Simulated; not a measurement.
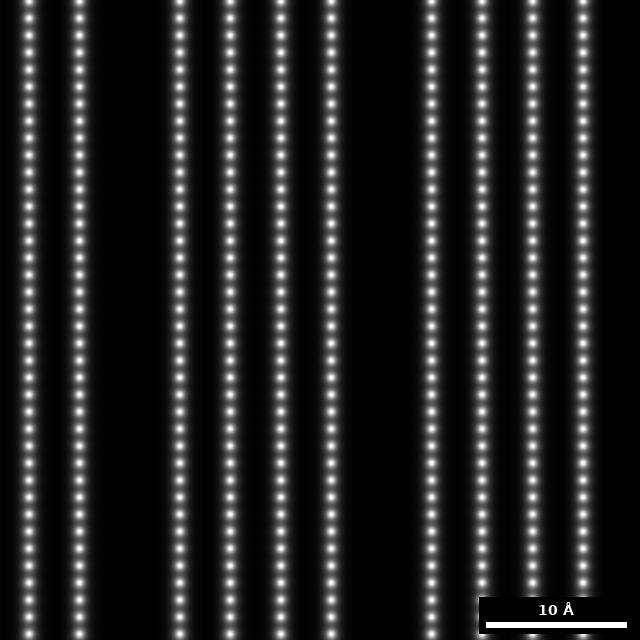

Map of the projected electrostatic potential of a crystal. Computed as the sum of neutral-atom potentials (tabulated electron scattering factors, B = 0.8 Å²) projected along the beam and smoothed by 0.25 Å; brighter is more positive.

What two-dimensional lattice does the image show, and how large is its cell?

The pattern repeats on a rectangular net of 1.2 × 18.1 Å.

Which plane group does this projection have?

p2mm: mirror lines in two perpendicular directions, with twofold points where they cross.

How many columns does the smallest repeating cell hold, and how many levels of brightness?

4 columns in the primitive cell of 22.2 Å², all of one brightness.

The crystal is C (R-3m, No. 166) seen along [210]. Model: the end point of a relaxation with DFT PBEsol, scalar-relativistic, plane waves, PAW.

The PBEsol cell relaxation behind this (8 atoms in its input) needed 4.6 min of wall time on one thread (processor not recorded). The program was a development build.
